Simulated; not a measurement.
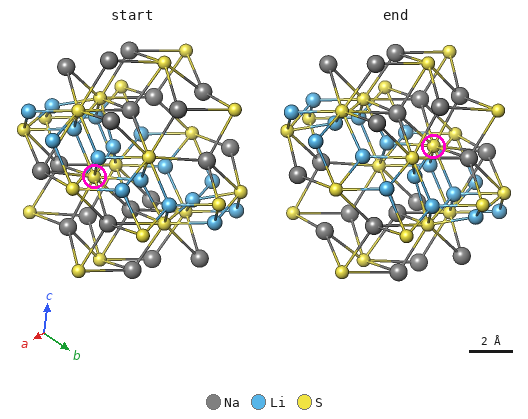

The two relaxed end points of a path for a defect cell of composition Na8Li8S7 (cell charge +2) with an S vacancy (23 atoms in the cell). A ball-and-stick model of the atoms within 6.2 Å of the middle of the path, seen slightly off an axis. The moving atom is ringed, with any periodic copies. Bonds to atoms that aren't drawn are left out.

All numbers below come from DFT PBEsol, scalar-relativistic, plane waves, PAW.

Settings: plane-wave cutoff 420 eV; k-point mesh 4 × 4 × 4; Gaussian smearing 0.05 eV; 5 movable images; climbing image; force threshold 0.05 eV/Å; iteration limit 60.

Start:
```
CELL_PARAMETERS angstrom
0.00000 7.98520 0.00000
-7.98520 0.00000 0.00000
3.99260 -3.99260 6.48133
ATOMIC_POSITIONS crystal
Na 0.31824 0.56824 0.63648
Na 0.84350 0.59350 0.68700
Na 0.32749 0.07749 0.65499
Na 0.81824 0.06824 0.63648
Na 0.41009 0.16009 0.36206
Na 0.95197 0.16009 0.36206
Na 0.41009 0.70197 0.36206
Na 0.95197 0.70197 0.36206
Li 0.20378 0.23651 0.97302
Li 0.76924 0.23651 0.97302
Li 0.24974 0.75219 0.00437
Li 0.75464 0.75219 0.00437
Li 0.00219 0.99974 0.00437
Li 0.48651 0.95378 0.97302
Li 0.00219 0.50464 0.00437
Li 0.48651 0.51924 0.97302
S 0.10997 0.35997 0.21994
S 0.60997 0.85997 0.21994
S 0.10792 0.85792 0.21584
S 0.64371 0.89507 0.78879
S 0.14507 0.89507 0.78879
S 0.64371 0.39371 0.78879
S 0.14507 0.39371 0.78879
```

End:
```xyz
23
Lattice="0.0000 7.9852 0.0000 -7.9852 0.0000 0.0000 3.9926 -3.9926 6.4813" Properties=species:S:1:pos:R:3 pbc="T T T"
Na   -1.8291   -0.1672    4.1347
Na   -1.8291    4.1598    4.1347
Na    1.8291   -0.1672    4.1347
Na    1.8291    4.1598    4.1347
Na    0.0000    1.9963    2.3561
Na    0.0000    5.9889    2.2361
Na   -3.9926    1.9963    2.0286
Na   -3.9926    5.9889    2.3561
Li    1.9767   -1.9963    6.4530
Li   -2.2576    5.9889    0.1749
Li   -1.9767   -1.9963    6.4530
Li   -5.7276    5.9889    0.1749
Li    0.0000    0.2613    0.1749
Li    0.0000    3.7313    0.1749
Li    0.0000   -3.9730    6.4530
Li    0.0000   -0.0196    6.4530
S    -1.9909   -0.0054    1.3689
S    -5.9943    3.9980    1.3689
S    -5.9943   -0.0054    1.3689
S    -1.9909    3.9980    1.3690
S    -3.9926   -1.9963    5.0558
S     0.0000    1.9963    5.0558
S     0.0000   -1.9963    5.0824
```

> Predict the minimum-energy path and its barrier.

The two ends have the same energy, and the highest point, image 3, lies 1.45 eV above the start. It is a vacancy jump: a nearby atom moves into the empty site and leaves its own site empty. An S atom travels furthest, 3.92 Å from end to end, along [0 1 1], on a path that bends up to 0.12 Å away from the straight line. At the highest image its nearest neighbour (Li) is 2.12 Å away, against 2.34 Å at the start, and the surrounding atoms stand up to 0.52 Å off the mean of their end positions. The band converged in 6 iterations, with a climbing image at the top.

Energies of the converged images:

| image | path (Å) | E (eV) |
| --- | --- | --- |
| 0 | 0.00 | 0.000 |
| 1 | 0.83 | 0.286 |
| 2 | 1.66 | 0.956 |
| 3 | 2.49 | 1.446 |
| 4 | 3.32 | 0.956 |
| 5 | 4.15 | 0.286 |
| 6 | 4.98 | 0.000 |

The geometry at the top of the path:

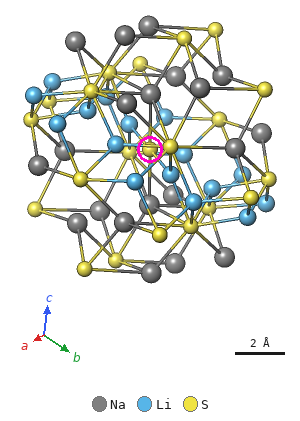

Limits of the set-up: the periodic images lie only 8.0 Å apart, so the values are limited by the cell's size; the cell is charged, on a uniform background, and energies carry no finite-size correction.

Cost: 14 min on 4 threads of Intel(R) Xeon(R) Platinum 8175M CPU @ 2.50GHz (Skylake/Cascade Lake), on a shared host, peak memory 4.6 GiB.
